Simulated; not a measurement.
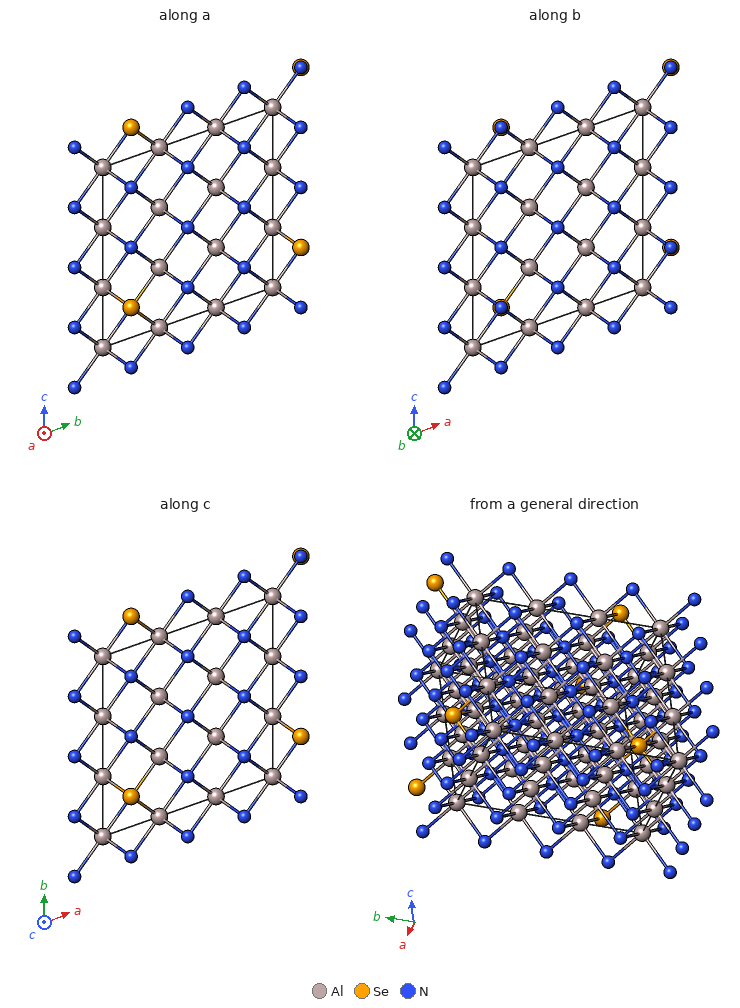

Crystal structure, ball-and-stick style, seen along the a axis, along the b axis, along the c axis and from a general direction. The simulation cell is outlined; an atom on or near a face, edge or corner is repeated at each equivalent position. Some neighbours outside the box are added.

The composition is Al$_{27}$SeN$_{26}$.

What lies around N?

Answer. Six Al in an octahedral arrangement.

How many neighbours does Se have, and of what kind?

Answer. Each Se has six Al in an octahedral arrangement.

How do the bonded atoms link up through the crystal?

Answer. The bonds build a three-dimensional framework.

The structure was taken from an entry, possibly a prediction, of the Crystallography Open Database, repeated into a supercell with a point defect put in. Earlier steps of the study may have refined or changed the cell and positions. It was run through an electronic-structure code as a DFT input.

At this level of theory the cell isn't at rest (compressed, at 46 GPa and force components up to 9.6 eV/Å), so its distances can differ from those at equilibrium, the more so the softer the solid.

The run behind this (54 atoms in its input) took 2.3 min of wall time on one thread of Arm Neoverse V1. Command: `dft run input.yaml --threads 1 --pin off --max-ram 3072MiB --backend cpu --events-out ev --progress --plain --runs-dir out`. The host was shared, and the program was a development build.
